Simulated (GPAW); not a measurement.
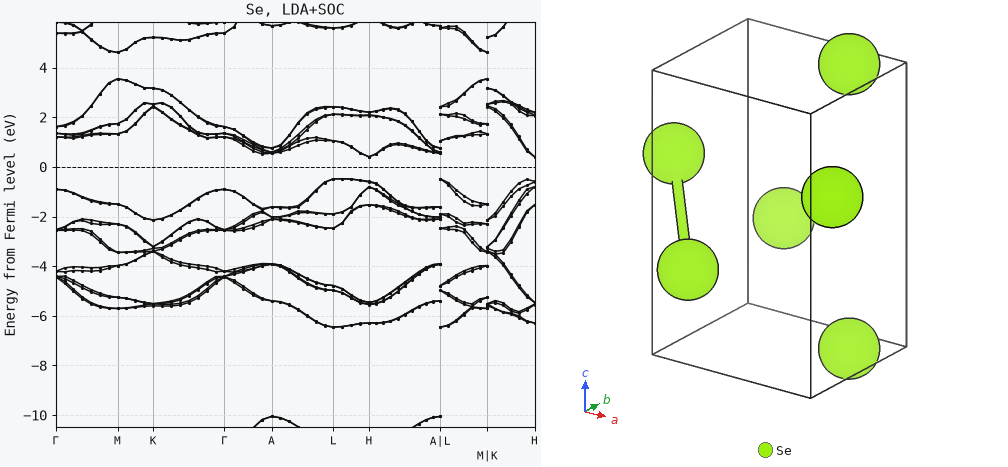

Band structure, beside the structure. Energies are counted from the Fermi level.

System: Se, space group P3_121 (No. 152), 3 atoms in the cell.

```xyz
3
Lattice="4.3662 0.0000 0.0000 -2.1831 3.7812 0.0000 0.0000 0.0000 4.9536" Properties=species:S:1:pos:R:3 pbc="T T T"
Se    1.6910    2.9289    0.0000
Se   -0.4921    0.8523    3.3024
Se    0.9841    0.0000    1.6512
```

GPAW 26.7.0; LDA, the program's PAW data sets (release 1.2.1) made for this functional, spin-orbit coupling, no magnetisation, 3×3×3 k mesh, 600 eV cutoff, Fermi-Dirac smearing of 0.05 eV.

Q: Is there a gap? Give its size, its kind and where the band edges lie.

A: The bands leave a gap. The gap along this path is 0.88 eV and indirect, from the valence-band top between L and H to the conduction-band bottom at H; the smallest direct gap is 0.98 eV, at H.

Q: How much do the top valence band and the lowest conduction band disperse along the path?

A: The top valence band spans 1.7 eV and the lowest conduction band 2.0 eV.

The k mesh is coarse (spacing up to 0.55 Å⁻¹), so the values aren't converged. This program's spin-orbit splittings come out too wide for heavy elements. LDA, GGA and most meta-GGA functionals understate gaps.

Cost: the LDA band structure with spin-orbit coupling behind this (3 atoms in its input) took 3.9 min of wall time on 4 MPI ranks of Arm Neoverse V1. The host was shared with other jobs.
